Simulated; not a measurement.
**From Al2Ru to RuB2**

System: Al2Ru (I4/mmm, 6 atoms in the cell).
Method of run A: DFT PBEsol, scalar-relativistic, plane waves, PAW, no spin polarisation.
System of run B: RuB2 (6 atoms in the cell).

On run A: The structure derives from a Materials Project entry. On run B: The structure derives from a Materials Project entry. It belongs to a series of runs on one base structure; here: 4 of 4 Al sites taken by B, cell and atoms relaxed. Text and figures count atoms from 1; the logs count them from 0 in places.

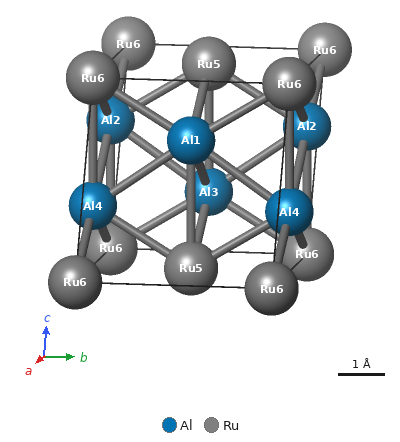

The input geometry (ball-and-stick view of the cell of the calculation, seen slightly off an axis; atoms are numbered from 1 in the order of the input). An atom can appear more than once, as a periodic image.

Input file, run A:
```yaml
crystal:
  lattice:
    - [-3.1213577632, -3.1213577632, 0.0]
    - [-3.1213577632, 3.1213577632, 0.0]
    - [1.5606788816, 1.5606788816, -4.2115520757]
  atoms:
    - { symbol: Al, position: [0.8409239175, 0.5, 0.6818478351] }
    - { symbol: Al, position: [0.3409239175, 0.0, 0.6818478351] }
    - { symbol: Al, position: [0.1590760825, 0.5, 0.3181521649] }
    - { symbol: Al, position: [0.6590760825, 0.0, 0.3181521649] }
    - { symbol: Ru, position: [0.5, 0.5, 0.0] }
    - { symbol: Ru, position: [0.0, 0.0, 0.0] }
basis:
  ecutwfc: 420
kpoints:
  mp_grid: { grid: [10, 10, 10] }
hamiltonian:
  xc: pbesol
scf:
  occupations: { method: gaussian, width: 0.1 }
output:
  forces: true
  stress: true
  eigenvalues: true
relax:
  adjacent_minimum: "off"
  f_tol: 0.015
  max_steps: 60
  cell: { stress_tol: 0.15 }
```

Command:
```bash
dft run input.yaml --threads 1 --pin off --max-ram 2560MiB --backend cpu --events-out ev --progress --plain --runs-dir out
```

Hardware: 1 thread of Intel Xeon (Granite Rapids), 192 GiB of memory available, shared host.

Output, shortened to warnings, some set-up lines, iterations and results (run A):
```
Basis set: ecut = 420 eV, 1595 PW (Γ), exchange–correlation on 60×60×64 points (8 copies of the dense FFT grid, shifted against one another)
Symmetry: 16 space group operations
k-points: 186 of 1000
Initial density: superposition of atomic densities (neutral atoms: chi_scale 0, normalization atom), corrected by the library's trained network
[...]
SCF iter   1: F=—  HF=-13735.161270 eV  |F-HF|=—  |Δ(HF+E_count)|=         —  Δρ=8.48e-3  dr2=7.58e-2  ethr=1.77e-3  ⟨swp⟩=7.0  Hψ=24496  notcnv=0
SCF iter   2: F=—  HF=-13735.149883 eV  |F-HF|=—  |Δ(HF+E_count)|=   1.14e-2  Δρ=3.58e-3  dr2=1.44e-2  ethr=1.72e-4  ⟨swp⟩=1.0  Hψ=6696  notcnv=0
SCF iter   3: F=—  HF=-13735.147116 eV  |F-HF|=—  |Δ(HF+E_count)|=   2.77e-3  Δρ=7.45e-4  dr2=5.57e-4  ethr=3.27e-5  ⟨swp⟩=2.1  Hψ=6343  notcnv=0
SCF iter   4: F=—  HF=-13735.146954 eV  |F-HF|=—  |Δ(HF+E_count)|=   1.62e-4  Δρ=1.08e-4  dr2=1.05e-5  ethr=1.27e-6  ⟨swp⟩=2.2  Hψ=7910  notcnv=0
SCF iter   5: F=—  HF=-13735.146898 eV  |F-HF|=—  |Δ(HF+E_count)|=   5.58e-5  Δρ=2.26e-5  dr2=3.85e-7  ethr=2.39e-8  ⟨swp⟩=2.1  Hψ=8807  notcnv=0
[... 6 lines ...]
SCF iter   4: F=-13735.146898 eV  HF=-13735.146898 eV  |F-HF|=7.09e-11  |Δ(HF+E_count)|=  9.28e-11  Δρ=3.58e-7  dr2=1.22e-10  ethr=1.31e-12  ⟨swp⟩=1.7  Hψ=5368  notcnv=0
SCF iter   5: F=-13735.146898 eV  HF=-13735.146898 eV  |F-HF|=7.28e-12  |Δ(HF+E_count)|=  3.46e-11  Δρ=9.80e-8  dr2=9.82e-12  ethr=1.00e-12  ⟨swp⟩=1.0  Hψ=5207  notcnv=0
SCF iter   6: F=-13735.146898 eV  HF=-13735.146898 eV  |F-HF|=0.00e0  |Δ(HF+E_count)|=    0.00e0  Δρ=2.29e-8  dr2=3.15e-13  ethr=1.00e-12  ⟨swp⟩=2.1  Hψ=14264  notcnv=0
SCF 2 converged in 6 iterations: F = -13735.146898 eV  dr2 = 3.15e-13
relax step   2: F+E_penalty+E_count = -13735.14689789 eV  Δ(F+E_penalty+E_count) = -1.430e-8 eV  max|allowed force component| = 1.236e-3 eV/Å  Δτ_max = 0.0000 Å  P = -0.006 …
basis re-selected at this cell: Δ(F+E_penalty+E_count) = -1.430e-8 eV, ΔP = +0.000 GPa vs the last step (what re-selecting the basis moved, of the pressure what is left beyond the Pulay correction that the steps carried, after the strain that the cell walked since its last selection, with what the …
SCF converged after 6 iterations
Free energy (F): -13735.146898 eV
Harris-Foulkes:  -13735.146898 eV  (|F-HF|=0.00e0)
Internal energy: -13735.144825 eV  (E = F + TS)
E sigma→0 (E₀):  -13735.145862 eV
Entropy (-TS):   -0.002073 eV (-0.345 meV/atom)
Fermi energy:    14.055059 eV
--- Per-component energies (eV) ---
  E_band       = -290.378559
  E_kinetic    = 1133.542980
  E_local      = -4284.619227  (includes V_loc(G=0)·N_el)
  E_nonlocal   = 732.067381
  E_hartree    = 1595.825716
  E_xc         = -542.336878
  E_vxc        = -601.482433  (∫ρ·V_xc dr)
  E_paw        = -8619.748674  (= ΣΔE_a)
  E_vpaw       = -461.538303  (= ΣTr[D̂ρ^β])
  E_aug_tail   = -0.000388  (compensation charges beyond the density's cutoff)
  E_ewald      = -3750.458884
  E_core_change = 0.583148  (= ΣΔE_core)
  E_smearing   = -0.002073  (= −TS)
  E_closure    = -0.000000  (closes the sum)
  Σ components = -13735.146898   (vs F -13735.146898, Δ=0.00e0)
--- Forces (eV/Å), atoms counted from 1 ---
  atom   1  Al    -0.00000000    -0.00000000     0.00123613
  atom   2  Al    -0.00000000    -0.00000000     0.00123613
  atom   3  Al     0.00000000    -0.00000000    -0.00123613
  atom   4  Al     0.00000000     0.00000000    -0.00123613
  atom   5  Ru    -0.00000000    -0.00000000     0.00000000
  atom   6  Ru    -0.00000000     0.00000000     0.00000000
  max |Σ_I F_I| component: 6.94e-18 eV/Å
--- Stress (GPa, compression-positive) ---
        0.000047       0.004358       0.000000
        0.004358       0.000047       0.000000
        0.000000       0.000000      -0.018034
  P = ⅓ Tr σ = -0.0060 GPa (-0.060 kbar)
--- Relaxed structure (1 steps of the walk, 1 accepted, 1 SCFs on fresh bases) ---
  F+E_penalty+E_count = -13735.14689789 eV   max|allowed force component| = 1.236e-3 eV/Å   (the final SCF, on the basis selected at the relaxed cell)
  cell:  # Å, volume = 82.0652 Å³
    - [-3.1213577632, -3.1213577632, 0.0]
    - [-3.1213577632, 3.1213577632, 0.0]
    - [1.5606788816, 1.5606788816, -4.2115520757]
  atoms:
[...]
```

The input of run B differs as follows (lines with − go, lines with + come):
```diff
-    - [-3.1213577632, -3.1213577632, 0.0]
-    - [-3.1213577632, 3.1213577632, 0.0]
-    - [1.5606788816, 1.5606788816, -4.2115520757]
+    - [-2.7244428359, -2.7244428359, 0.0]
+    - [-2.7244428359, 2.7244428359, 0.0]
+    - [1.362221418, 1.362221418, -3.4055568408]
-    - { symbol: Al, position: [0.8409239175, 0.5, 0.6818478351] }
-    - { symbol: Al, position: [0.3409239175, 0.0, 0.6818478351] }
-    - { symbol: Al, position: [0.1590760825, 0.5, 0.3181521649] }
-    - { symbol: Al, position: [0.6590760825, 0.0, 0.3181521649] }
+    - { symbol: B, position: [0.8237434726, 0.5, 0.6474869453] }
+    - { symbol: B, position: [0.3237434726, 0.0, 0.6474869453] }
+    - { symbol: B, position: [0.1762565274, 0.5, 0.3525130547] }
+    - { symbol: B, position: [0.6762565274, 0.0, 0.3525130547] }
```

How does run B compare with run A?

The total energies belong to different systems, so their difference says nothing on which is more stable or more accurate. The volume per atom goes from 13.68 to 8.43 Å³. The SCF takes 19 iterations over all geometry steps against 12.

Output, shortened to warnings, some set-up lines, iterations and results (run B):
```
Basis set: ecut = 420 eV, 1009 PW (Γ), exchange–correlation on 54×54×54 points (8 copies of the dense FFT grid, shifted against one another)
Symmetry: 16 space group operations
k-points: 186 of 1000
Initial density: superposition of atomic densities (neutral atoms: chi_scale 0, normalization atom), corrected by the library's trained network
[...]
SCF iter   1: F=—  HF=-12243.495195 eV  |F-HF|=—  |Δ(HF+E_count)|=         —  Δρ=7.26e-3  dr2=1.63e-2  ethr=1.77e-3  ⟨swp⟩=5.3  Hψ=20938  notcnv=0
SCF iter   2: F=—  HF=-12243.491736 eV  |F-HF|=—  |Δ(HF+E_count)|=   3.46e-3  Δρ=4.21e-3  dr2=5.96e-3  ethr=3.71e-5  ⟨swp⟩=2.1  Hψ=8386  notcnv=0
SCF iter   3: F=—  HF=-12243.489612 eV  |F-HF|=—  |Δ(HF+E_count)|=   2.12e-3  Δρ=3.28e-4  dr2=2.82e-5  ethr=1.35e-5  ⟨swp⟩=2.0  Hψ=7382  notcnv=0
SCF iter   4: F=—  HF=-12243.489597 eV  |F-HF|=—  |Δ(HF+E_count)|=   1.46e-5  Δρ=7.14e-5  dr2=1.85e-6  ethr=6.42e-8  ⟨swp⟩=2.0  Hψ=8897  notcnv=0
SCF iter   5: F=—  HF=-12243.489597 eV  |F-HF|=—  |Δ(HF+E_count)|=   2.39e-7  Δρ=2.50e-5  dr2=3.18e-7  ethr=4.20e-9  ⟨swp⟩=2.1  Hψ=7999  notcnv=0
[... 15 lines ...]
SCF iter   5: F=-12243.489623 eV  HF=-12243.489623 eV  |F-HF|=1.82e-12  |Δ(HF+E_count)|=    0.00e0  Δρ=7.42e-9  dr2=1.55e-14  ethr=1.00e-12  ⟨swp⟩=1.0  Hψ=5208  notcnv=0
SCF iter   6: F=-12243.489623 eV  HF=-12243.489623 eV  |F-HF|=1.82e-12  |Δ(HF+E_count)|=  3.64e-12  Δρ=3.80e-9  dr2=4.11e-15  ethr=1.00e-12  ⟨swp⟩=1.0  Hψ=5208  notcnv=0
SCF iter   7: F=-12243.489623 eV  HF=-12243.489623 eV  |F-HF|=1.82e-12  |Δ(HF+E_count)|=  1.82e-12  Δρ=1.17e-9  dr2=2.63e-16  ethr=1.00e-12  ⟨swp⟩=1.0  Hψ=11167  notcnv=0
SCF 3 converged in 7 iterations: F = -12243.489623 eV  dr2 = 2.63e-16
relax step   3: F+E_penalty+E_count = -12243.48962271 eV  Δ(F+E_penalty+E_count) = -8.518e-6 eV  max|allowed force component| = 5.727e-3 eV/Å  Δτ_max = 0.0000 Å  P = +0.002 …
basis re-selected at this cell: Δ(F+E_penalty+E_count) = -8.518e-6 eV, ΔP = +0.000 GPa vs the last step (what re-selecting the basis moved, of the pressure what is left beyond the Pulay correction that the steps carried, after the strain that the cell walked since its last selection, with what the …
SCF converged after 7 iterations
Free energy (F): -12243.489623 eV
Harris-Foulkes:  -12243.489623 eV  (|F-HF|=1.82e-12)
Internal energy: -12243.486756 eV  (E = F + TS)
E sigma→0 (E₀):  -12243.488189 eV
Entropy (-TS):   -0.002867 eV (-0.478 meV/atom)
Fermi energy:    18.797738 eV
--- Per-component energies (eV) ---
  E_band       = -123.802483
  E_kinetic    = 1220.602422
  E_local      = -3241.004737  (includes V_loc(G=0)·N_el)
  E_nonlocal   = 733.147496
  E_hartree    = 1125.459442
  E_xc         = -509.758305
  E_vxc        = -633.791167  (∫ρ·V_xc dr)
  E_paw        = -7099.454967  (= ΣΔE_a)
  E_vpaw       = -453.674995  (= ΣTr[D̂ρ^β])
  E_aug_tail   = -0.000384  (compensation charges beyond the density's cutoff)
  E_ewald      = -4473.043157
  E_core_change = 0.565436  (= ΣΔE_core)
  E_smearing   = -0.002867  (= −TS)
  E_closure    = -0.000000  (closes the sum)
  Σ components = -12243.489623   (vs F -12243.489623, Δ=0.00e0)
--- Forces (eV/Å), atoms counted from 1 ---
  atom   1  B      0.00000000     0.00000000    -0.00572737
  atom   2  B      0.00000000     0.00000000    -0.00572737
  atom   3  B     -0.00000000    -0.00000000     0.00572737
  atom   4  B     -0.00000000    -0.00000000     0.00572737
  atom   5  Ru     0.00000000     0.00000000     0.00000000
  atom   6  Ru    -0.00000000    -0.00000000     0.00000000
  max |Σ_I F_I| component: 5.55e-17 eV/Å
--- Stress (GPa, compression-positive) ---
       -0.005961       0.067922       0.000000
        0.067922      -0.005961       0.000000
        0.000000       0.000000       0.018809
  P = ⅓ Tr σ = 0.0023 GPa (0.023 kbar)
--- Relaxed structure (2 steps of the walk, 2 accepted, 1 SCFs on fresh bases) ---
  F+E_penalty+E_count = -12243.48962271 eV   max|allowed force component| = 5.727e-3 eV/Å   (the final SCF, on the basis selected at the relaxed cell)
  cell:  # Å, volume = 50.5610 Å³
    - [-2.72517293711449, -2.72517293711449, -4.0010681344594174e-11]
    - [-2.7241639493687244, 2.7241639493687244, -1.7901618697063264e-20]
[...]
```

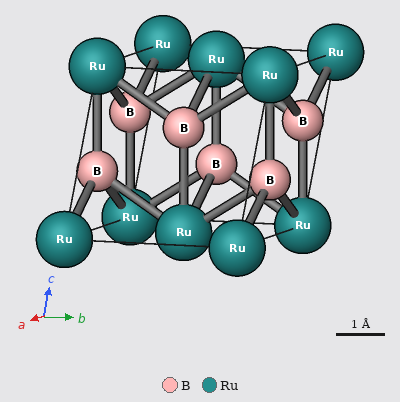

The input structure of run B (ball-and-stick view of the cell of the calculation, seen slightly off an axis). An atom can appear more than once, as a periodic image.

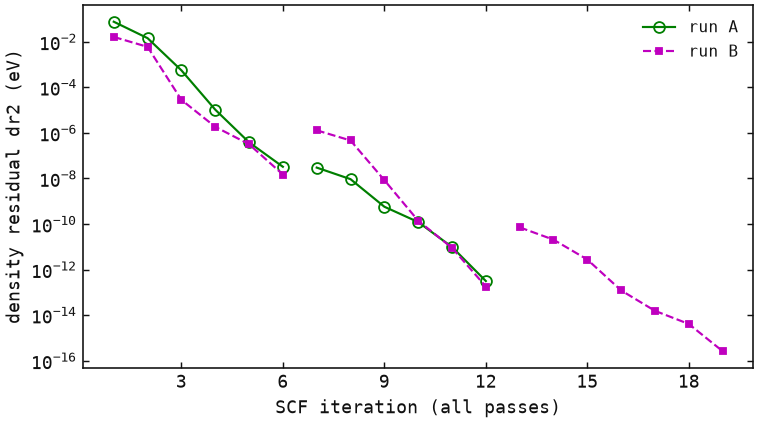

Convergence of the two runs: density residual dr2 against the SCF iteration. A break in a curve parts two SCF passes. Run A takes 12 iterations in all, and run B takes 19.

The two runs side by side:

| quantity | run A | run B |
| --- | --- | --- |
| outcome | converged | converged |
| free energy per atom (eV) | −2289.1911 | −2040.5816 |
| energy per atom, smearing taken to zero (eV) | −2289.1910 | −2040.5814 |
| gap on the mesh (eV) | 0.00 | 0.00 |
| pressure (GPa) | −0.01 | 0.00 |
| volume per atom (Å³) | 13.68 | 8.43 |
| largest force (eV/Å) | 0.001 | 0.006 |
| SCF iterations | 12 | 19 |
| irreducible k-points | 186 | 186 |
| wall time (shared host) | 24 s | 21 s |
